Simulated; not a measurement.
Single-point calculation of Si16BO32 (charge +1) (part 1 of 2)

Si16BO32 (defect cell, 49 atoms in the cell, total charge +1), computed with DFT PBE, scalar-relativistic, plane waves, PAW, spin-polarised.

The structure derives from an entry of the Crystallography Open Database.

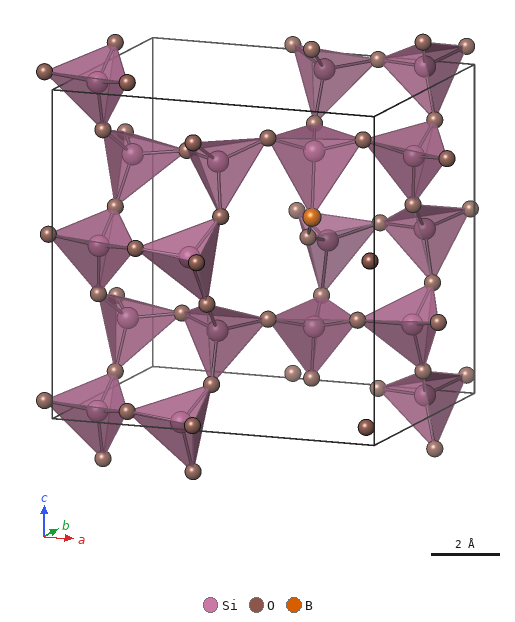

Fig. 1: The input geometry (polyhedral view of the cell of the calculation, seen slightly off an axis; polyhedra are completed across the faces of the cell). An atom can appear more than once, as a periodic image.

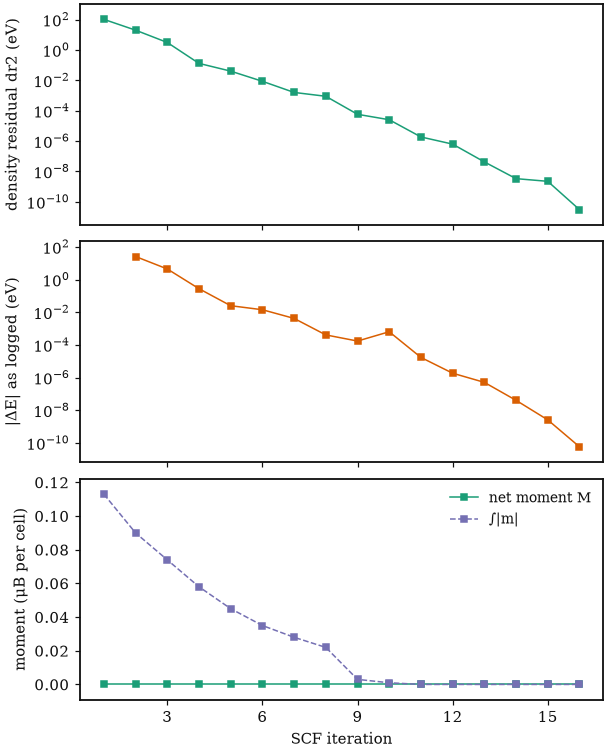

Fig. 2: Convergence of the self-consistent field: density residual dr2, size of the energy change and magnetic moment against the SCF iteration. The residual falls at every step. The net moment stays at 0.0 μB per cell, and ∫|m| falls to zero.

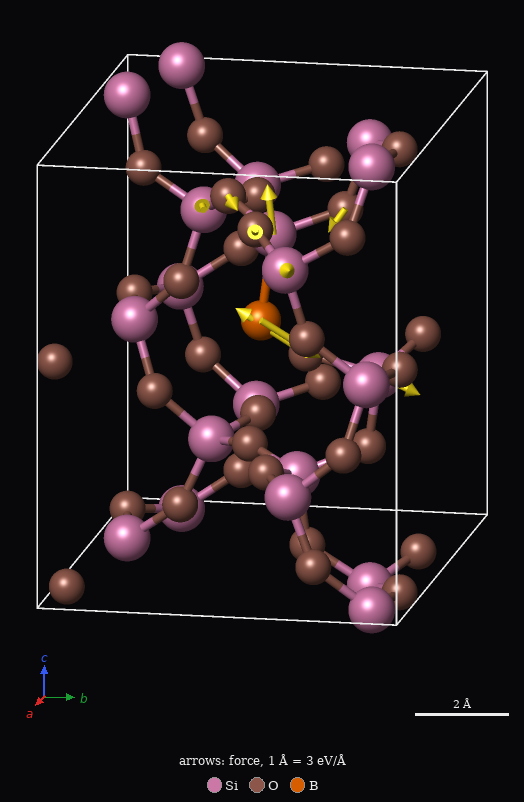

Fig. 3: Forces on the atoms as yellow arrows (ball-and-stick view of the cell of the calculation, seen slightly off an axis); the smallest are left out. The largest act on O20 (5.66 eV/Å); B49 (4.96 eV/Å); Si16 (3.46 eV/Å); Si4 (3.03 eV/Å), among others. Atoms are counted from 1 in the order of the input and aren't labelled in the picture. 

The input that produced these results follows, with the program's output.

Input file:
```yaml
crystal:
  lattice:
    - [10.217, 0.0, 0.0]
    - [0.0, 7.9579, 0.0]
    - [0.0, 0.0, 9.913]
  atoms:
    - { symbol: Si, position: [0.1141625587, 0.3858032208, 0.2543068662] }
    - { symbol: Si, position: [0.5887358413, 0.8227274392, -0.0201180174] }
    - { symbol: Si, position: [0.1270298987, 0.3928454553, 0.7521292997] }
    - { symbol: Si, position: [0.5917285099, 0.8470549106, 0.4557251326] }
    - { symbol: Si, position: [0.3715059458, 0.0917364233, 0.0050440641] }
    - { symbol: Si, position: [0.3895574065, 0.1170736371, 0.5042981306] }
    - { symbol: Si, position: [0.9086297027, 0.6746964734, 0.2532286137] }
    - { symbol: Si, position: [0.9152495629, 0.6688445756, 0.7670844448] }
    - { symbol: Si, position: [0.4082809562, 0.335799802, 0.2474038356] }
    - { symbol: Si, position: [0.8774338049, 0.8999862262, -0.0001260648] }
    - { symbol: Si, position: [0.4160658885, 0.31624626, 0.7656197971] }
    - { symbol: Si, position: [0.8809374223, 0.8860777733, 0.5083471625] }
    - { symbol: Si, position: [0.0863640842, 0.1715291366, 0.003347024] }
    - { symbol: Si, position: [0.0913527997, 0.1690168799, 0.5061579291] }
    - { symbol: Si, position: [0.6177024337, 0.6267230127, 0.2304039177] }
    - { symbol: Si, position: [0.6376557479, 0.5653847209, 0.7758084597] }
    - { symbol: O, position: [0.0718686385, 0.227311521, 0.349779857] }
    - { symbol: O, position: [0.6025080652, 0.6514685132, 0.0688409478] }
    - { symbol: O, position: [0.0836221227, 0.2360618377, 0.8479151921] }
    - { symbol: O, position: [0.5928548624, 0.6465433169, 0.4977268554], spin: 0.2 }
    - { symbol: O, position: [0.4164839532, 0.2507705864, 0.098233083] }
    - { symbol: O, position: [0.4419525213, 0.2602279949, 0.6092835359] }
    - { symbol: O, position: [0.9217952306, 0.8322287201, 0.3565536963] }
    - { symbol: O, position: [0.9250436983, 0.8448447596, 0.8497594813] }
    - { symbol: O, position: [0.4235161217, 0.181641227, 0.3534987536] }
    - { symbol: O, position: [0.9189261908, 0.7479078005, 0.1009984764] }
    - { symbol: O, position: [0.3927670106, 0.1430750377, 0.8480922934] }
    - { symbol: O, position: [0.8952394456, 0.7239467171, 0.6090807028] }
    - { symbol: O, position: [0.0898559241, 0.3381761966, 0.0974602849] }
    - { symbol: O, position: [0.089850871, 0.338436159, 0.5983777884] }
    - { symbol: O, position: [0.5821975276, 0.8156462544, 0.2928346839] }
    - { symbol: O, position: [0.5802793637, 0.7517570482, 0.8252375606] }
    - { symbol: O, position: [0.2687958712, 0.4304102794, 0.2744573337] }
    - { symbol: O, position: [0.7201463909, 0.9379574326, 0.0019910949] }
    - { symbol: O, position: [0.2833660219, 0.4316476766, 0.7701468792] }
    - { symbol: O, position: [0.7255227487, 0.9397132343, 0.5056996112] }
    - { symbol: O, position: [0.2158265637, 0.0536602717, 0.0309887547] }
    - { symbol: O, position: [0.2339685648, 0.0776311234, 0.5243728524] }
    - { symbol: O, position: [0.7684568344, 0.5779581874, 0.2703026443], spin: 0.2 }
    - { symbol: O, position: [0.7928589435, 0.5548669772, 0.8244972875] }
    - { symbol: O, position: [0.4589292253, -0.0756012914, 0.0282450034] }
    - { symbol: O, position: [0.0280786073, 0.5498255549, 0.289136743] }
    - { symbol: O, position: [0.4668841526, -0.0605919982, 0.5219465602] }
    - { symbol: O, position: [0.0502323512, 0.5653344511, 0.7867115257] }
    - { symbol: O, position: [-0.04646427, 0.0709518113, 0.0399378425] }
    - { symbol: O, position: [-0.0258741247, 0.0424280947, 0.5519025358] }
    - { symbol: O, position: [0.5232508468, 0.4714606965, 0.2702942028], spin: 0.2 }
    - { symbol: O, position: [0.5401198079, 0.4155220424, 0.8314631426] }
    - { symbol: B, position: [0.6408242832, 0.5322940394, 0.5804098009], spin: 0.12 }
magnetization:
  spin_polarized: true
total_charge: 1
basis:
  ecutwfc: 420
  fft_grid_basis: typed
kpoints:
  mp_grid: { grid: [1, 2, 1] }
hamiltonian:
  xc: pbe
  pseudopotentials: { kind: paw }
scf:
  occupations: { method: gaussian, width: 0.05 }
output:
  forces: true
  stress: false
  eigenvalues: true
  bader: true
  write_density: true
  volumetric_format: npy
  populations: true
```

Launch command:
```bash
dft run input.yaml --threads 4 --pin off --max-ram 10240MiB --backend cpu --events-out ev --progress --plain --runs-dir out
```

What the program printed:
```
Engine: dft, aarch64-unknown-linux-gnu
Pseudopotentials: kind: paw
Pseudopotential: Si, paw, valence charge 4, recommended cutoff 420 eV (normal), Si.paw
Pseudopotential: O, paw, valence charge 6, recommended cutoff 420 eV (normal), O.paw
Pseudopotential: B, paw, valence charge 3, recommended cutoff 420 eV (normal), B.paw
Functional definition: PBE
  parameter kappa = 0.804
  parameter beta = 0.06672455060314922
  exchange = pbe_x(kappa = kappa, mu = beta*pi^2/3)
  correlation = pbe_c(beta = beta)
Crystal: 49 atoms, lattice volume = 805.985 Å³
Basis set: ecut = 420 eV, 15793 PW (Γ), exchange–correlation on 144×108×144 points (8 copies of the dense FFT grid, shifted against one another)
Bands: 179, of which v1, the nominal top of the filled ones, is band 129 counted from 1 (128 counted from 0)
Symmetry: 1 space group operations
Space group: P1 (ITA 1), of the structure as read, at distance tolerance 9.3e-5 Å
Magnetic group: BNS 1.1 (UNI 1), of the structure as read, at distance tolerance 9.3e-5 Å
k-points: 2
Non-local potential: Si, projectors of the file, l = 0: 2, l = 1: 2, l = 2: 2
Non-local potential: O, projectors of the file, l = 0: 2, l = 1: 2, l = 2: 1
Non-local potential: B, projectors of the file, l = 0: 2, l = 1: 2, l = 2: 1
PAW form: soft (Blöchl's): semilocal exchange-correlation on the pseudo side does not see the compensation charge
PAW one-centre angular grid: Si, 110 points (default); XC on 64 Gauss nodes
PAW one-centre angular grid: O, 110 points (default); XC on 64 Gauss nodes
PAW one-centre angular grid: B, 110 points (default); XC on 64 Gauss nodes
Initial density: superposition of atomic densities (chi_scale 0.1, normalization cell, long waves kept (reshape's long-wave potential 0.26 eV rms))
Starting moments: Σ|m| = 0.72 μB on 4 of 49 sites
Initial wavefunctions: pseudopotential atomic-orbital guess
Functional: x = pbe(κ = 0.804, μ = 0.2195149727645171), c = pbe(β = 0.06672455060314922)
SCF iter   1: F=—  HF=-28569.636412 eV  |F-HF|=—  |Δ(HF+E_count)|=         —  Δρ=5.98e-2 (↑5.81e-2 ↓5.98e-2)  dr2=1.04e2  dr2_m=9.08e-2  M=0.000 μB ∫|m|=0.113 μB  β_m=0.30  ethr=3.10e-3  ⟨swp⟩=6.0  Hψ=2955  notcnv=0  defer=150
preconditioner: auto → Resta (q_TF=auto, 2.257 Å⁻¹)  ε∞=2.4  [insulator: Δε(μ)=4.563 eV  Ē_g=17.554 eV  σ=0.050 eV  W_gap=1.00  n_scr=156 (ndim 8)  ℏωp=21.0 eV  f_vac=0.226  D(μ)=0.00/eV (n_scr^D=0)  ε∞_Penn≈2.4]
spin=Collinear: Resta preconditioning applied to the charge; magnetization (m = ρ↑ − ρ↓) channel mixes plain (no charge-response kernel on spin).
SCF iter   2: F=—  HF=-28543.711231 eV  |F-HF|=—  |Δ(HF+E_count)|=    2.59e1  Δρ=2.60e-2 (↑2.51e-2 ↓2.60e-2)  dr2=2.02e1  dr2_m=4.75e-2  M=0.000 μB ∫|m|=0.090 μB  β_m=0.30  ethr=3.10e-3  ⟨swp⟩=3.0  Hψ=1365  notcnv=0  defer=184
SCF iter   3: F=—  HF=-28539.219658 eV  |F-HF|=—  |Δ(HF+E_count)|=    4.49e0  Δρ=1.42e-2 (↑1.42e-2 ↓1.41e-2)  dr2=3.13e0  dr2_m=2.55e-2  M=0.000 μB ∫|m|=0.074 μB  β_m=0.30  ethr=3.10e-3  ⟨swp⟩=2.5  Hψ=1284  notcnv=0  defer=182
SCF iter   4: F=—  HF=-28538.942009 eV  |F-HF|=—  |Δ(HF+E_count)|=   2.78e-1  Δρ=2.33e-3 (↑2.22e-3 ↓2.33e-3)  dr2=1.31e-1  dr2_m=1.37e-2  M=0.000 μB ∫|m|=0.058 μB  β_m=0.30  ethr=1.21e-3  ⟨swp⟩=3.0  Hψ=948  notcnv=0  defer=182
SCF iter   5: F=—  HF=-28538.967234 eV  |F-HF|=—  |Δ(HF+E_count)|=   2.52e-2  Δρ=1.60e-3 (↑1.60e-3 ↓1.45e-3)  dr2=4.05e-2  dr2_m=7.51e-3  M=0.000 μB ∫|m|=0.045 μB  β_m=0.30  ethr=5.06e-5  ⟨swp⟩=2.0  Hψ=1141  notcnv=0  defer=182
SCF iter   6: F=—  HF=-28538.981574 eV  |F-HF|=—  |Δ(HF+E_count)|=   1.43e-2  Δρ=9.12e-4 (↑9.12e-4 ↓8.95e-4)  dr2=8.66e-3  dr2_m=4.15e-3  M=0.000 μB ∫|m|=0.035 μB  β_m=0.30  ethr=1.57e-5  ⟨swp⟩=2.0  Hψ=940  notcnv=0  defer=182
SCF iter   7: F=—  HF=-28538.985785 eV  |F-HF|=—  |Δ(HF+E_count)|=   4.21e-3  Δρ=6.27e-4 (↑5.74e-4 ↓6.27e-4)  dr2=1.60e-3  dr2_m=2.31e-3  M=0.000 μB ∫|m|=0.028 μB  β_m=0.30  ethr=3.36e-6  ⟨swp⟩=2.0  Hψ=1004  notcnv=0  defer=182
Mixer restart at iter 7: flushing history
spin-set hold released at iteration 7 (site moments contracting): the magnetisation degrees of freedom join the quasi-Newton model from the next iteration; the mixer history was flushed
SCF iter   8: F=—  HF=-28538.986196 eV  |F-HF|=—  |Δ(HF+E_count)|=   4.11e-4  Δρ=4.60e-4 (↑4.33e-4 ↓4.60e-4)  dr2=8.93e-4  dr2_m=1.29e-3  M=0.000 μB ∫|m|=0.022 μB  β_m=0.65  ethr=6.22e-7  ⟨swp⟩=1.5  Hψ=536  notcnv=0  defer=182
SCF iter   9: F=—  HF=-28538.986369 eV  |F-HF|=—  |Δ(HF+E_count)|=   1.73e-4  Δρ=5.12e-5 (↑3.92e-5 ↓5.12e-5)  dr2=5.81e-5  dr2_m=6.40e-6  M=0.000 μB ∫|m|=0.003 μB  β_m=0.71  ethr=3.46e-7  ⟨swp⟩=2.0  Hψ=1064  notcnv=0  defer=182
SCF iter  10: F=—  HF=-28538.987012 eV  |F-HF|=—  |Δ(HF+E_count)|=   6.43e-4  Δρ=3.09e-5 (↑3.09e-5 ↓2.82e-5)  dr2=2.55e-5  dr2_m=5.48e-7  M=0.000 μB ∫|m|=0.001 μB  β_m=0.65  ethr=2.25e-8  ⟨swp⟩=2.0  Hψ=1200  notcnv=0  defer=182
SCF iter  11: F=—  HF=-28538.986995 eV  |F-HF|=—  |Δ(HF+E_count)|=   1.72e-5  Δρ=9.75e-6 (↑9.75e-6 ↓6.69e-6)  dr2=1.87e-6  dr2_m=1.38e-7  M=0.000 μB ∫|m|=0.000 μB  β_m=0.72  ethr=9.88e-9  ⟨swp⟩=2.0  Hψ=969  notcnv=0  defer=182
SCF iter  12: F=—  HF=-28538.986993 eV  |F-HF|=—  |Δ(HF+E_count)|=   1.86e-6  Δρ=5.30e-6 (↑4.11e-6 ↓5.30e-6)  dr2=6.31e-7  dr2_m=2.38e-8  M=0.000 μB ∫|m|=0.000 μB  β_m=0.67  ethr=7.26e-10  ⟨swp⟩=2.0  Hψ=1035  notcnv=0  defer=182
SCF iter  13: F=—  HF=-28538.986993 eV  |F-HF|=—  |Δ(HF+E_count)|=   5.12e-7  Δρ=1.44e-6 (↑1.44e-6 ↓1.24e-6)  dr2=4.26e-8  dr2_m=6.49e-9  M=0.000 μB ∫|m|=0.000 μB  β_m=0.68  ethr=3.88e-11  ⟨swp⟩=15.0  Hψ=5398  notcnv=0
SCF iter  14: F=—  HF=-28538.986993 eV  |F-HF|=—  |Δ(HF+E_count)|=   4.07e-8  Δρ=6.01e-7 (↑5.53e-7 ↓6.01e-7)  dr2=3.36e-9  dr2_m=1.89e-9  M=0.000 μB ∫|m|=0.000 μB  β_m=0.81  ethr=1.65e-11  ⟨swp⟩=4.2  Hψ=2179  notcnv=0
SCF iter  15: F=—  HF=-28538.986993 eV  |F-HF|=—  |Δ(HF+E_count)|=   2.59e-9  Δρ=3.92e-7 (↑3.92e-7 ↓3.38e-7)  dr2=2.24e-9  dr2_m=2.91e-10  M=0.000 μB ∫|m|=0.000 μB  β_m=0.71  ethr=1.30e-12  ⟨swp⟩=3.2  Hψ=1637  notcnv=0
SCF iter  16: F=-28538.986993 eV  HF=-28538.986993 eV  |F-HF|=1.27e-10  |Δ(HF+E_count)|=  5.82e-11  Δρ=1.16e-7 (↑1.09e-7 ↓1.16e-7)  dr2=3.06e-11  dr2_m=8.49e-11  M=0.000 μB ∫|m|=0.000 μB  ethr=1.00e-12  ⟨swp⟩=2.2  Hψ=1329  notcnv=0
SCF 1 converged in 16 iterations: F = -28538.986993 eV  dr2 = 3.06e-11
  greatest PAW one-centre occupation: 0.871 electrons in one spin orbital (limit 2), on the O atom at site 19 (counted from 0), in its partial waves of l = 0
WARN: the starting moments were not kept: the SCF closed with an absolute magnetisation of 2.7e-5 μB, where they sum to 0.72 μB in size (4 sites). That is at most 0.1 of that sum. Measured as dr2_m measures the in/out step, that magnetisation stands 1.5e-10 eV from none, at or under the dr2_threshold of 1.0e-7 eV: it is no larger than a step whose dr2_m would equal this threshold. The system may hold no moment; this SCF shows only that its start led to no more than that. To try another start: raise the starting moments (crystal.atoms[].spin, magnetization.per_species, magnetization.initial_magnetization, or on a non-collinear deck that types none of these the spinor_matrix: blocks that start its atoms; where the total moment is fixed, keep their sum and leave initial_magnetization as it is; typed ones take the place of any that the run laid by itself, positive ones on a crystal's lanthanoids without a Hubbard term where scf.initial_density.shell_occupations: [] is typed) or, if the notice of its spin-set hold's release reads "site moments contracting" or "site moments show no strong build", lengthen the hold (scf.mixing.spin_hold: { on: { confirm: 4 } }). Each may lead to a state that holds a moment. A second SCF, from the converged charge density, with the starting moments and any scf.initial_density.shell_occupations laid on it anew, would have followed, and was not run: the deck does not ask for one (magnetization.retry_lost_moments is false, the default). To let it run, set magnetization.retry_lost_moments: true and run the deck again, where that key's refused combinations let it; where memory then withholds it, that run's warning says so.
SCF converged after 16 iterations
Magnetization: 0.0000 μB (129.0000 up, 129.0000 down)
Absolute magnetization: 0.0000 μB (∫|ρ↑−ρ↓|, with the PAW one-centre terms)
Spin contamination: 0.0000 ħ² per cell (⟨S²⟩ above its minimum at these occupations)
Per-site moments (μB) at R_I (Å): [(-1.4517887441891007e-9, 0.6646889139310864), (-1.4000512270161075e-8, 0.6706607488166909), (1.1063164720431044e-9, 0.6673518863455483), (1.9701314790054033e-8, 0.6648869806962786), (2.7645839173872906e-10, 0.6682014156830848), (-1.2998852645431823e-9, 0.6675673749755127), (-5.187346204719547e-9, 0.6655921050402855), (4.7803343193508055e-9, 0.6674785905624834), (-7.117966193572639e-9, 0.6647229298793894), (-1.987576867073606e-10, 0.6668382235220931), (1.2263315503562174e-8, 0.6682188694643812), (6.358731906910411e-10, 0.6679573583247246), (-1.0347244116369974e-9, 0.6669149802989189), (1.7610180451936587e-10, 0.6719641406418876), (-2.128618351111776e-9, 0.6669537088691928), (-5.877614137541149e-7, 0.6802769008013784), (2.589110627978956e-9, 0.6724989611134129), (-5.735927184908936e-8, 0.668697548631511), (8.701640671968186e-10, 0.6700509371978185), (-2.8554501586624016e-6, 0.5439091927834931), (-3.084039863183112e-8, 0.6716946871214116), (-8.941434569903049e-8, 0.6737101561653772), (-1.0605200437342069e-8, 0.6679573583247246), (-1.8268722278408596e-8, 0.6706577219619119), (-1.8778593232424453e-8, 0.6675673749755127), (-1.7637921915884953e-9, 0.6686768184324374), (-9.558483722193275e-8, 0.6682188694643812), (1.394374803022103e-9, 0.6756911252878524), (3.940560136064557e-9, 0.6680447799865301), (-1.3735633865903328e-8, 0.6719641406418876), (-2.522995314624515e-7, 0.6752057604178239), (-3.4269987339047497e-7, 0.6748498560084343), (-9.130570466312455e-9, 0.6730147389609272), (-1.7060381914950323e-8, 0.674562314246822), (-2.0013572745686318e-8, 0.6751116326272065), (-1.0296407097485469e-7, 0.6724824184587503), (1.2909790709206487e-9, 0.6762851778491035), (-2.2348141224573112e-8, 0.6734133692037316), (1.111081075205282e-7, 0.6743250579707976), (-7.816156857324462e-7, 0.6790939118503072), (-2.6061356590804315e-8, 0.6682014156830848), (-5.122119483751824e-9, 0.6646889139310864), (-1.216118800613475e-7, 0.6648869806962786), (-2.7497724900572157e-8, 0.6673518863455483), (9.415293365742812e-10, 0.6668382235220931), (-6.8752342622607926e-9, 0.6703615052655378), (1.1209822326580972e-7, 0.6647229298793894), (-9.645483671024226e-7, 0.6723393468610438), (1.9176451587528698e-6, 0.5439091927834931)]
Free energy (F): -28538.986993 eV
Harris-Foulkes:  -28538.986993 eV  (|F-HF|=1.27e-10)
Internal energy: -28538.986993 eV  (E = F + TS)
E sigma→0 (E₀):  -28538.986993 eV
Fermi energy:    1.061586 eV
--- Per-component energies (eV) ---
  E_band       = -1733.638724
  E_kinetic    = 6449.086346
  E_local      = -22132.504205  (includes V_loc(G=0)·N_el)
  E_nonlocal   = 1930.751325
  E_hartree    = 8525.855581
  E_xc         = -3284.980889
  E_vxc        = -3811.373441  (∫ρ·V_xc dr)
  E_paw        = -13372.317258  (= ΣΔE_a)
  E_vpaw       = -1221.392182  (= ΣTr[D̂ρ^β])
  E_aug_tail   = 0.082111  (compensation charges beyond the density's cutoff)
  E_ewald      = -6654.960005
  E_smearing   = -0.000000  (= −TS)
  E_closure    = -0.000000  (closes the sum)
  E_deformation_potential = 9.096616  (in the stress; not in F)
  Σ components = -28538.986993   (vs F -28538.986993, Δ=0.00e0)
```

The run behind this (49 atoms in its input) took 2.8 min of wall time on 4 threads of Arm Neoverse V1, with a peak memory of 2.5 GiB. The host was shared, so the time is rough. The program was a development build.
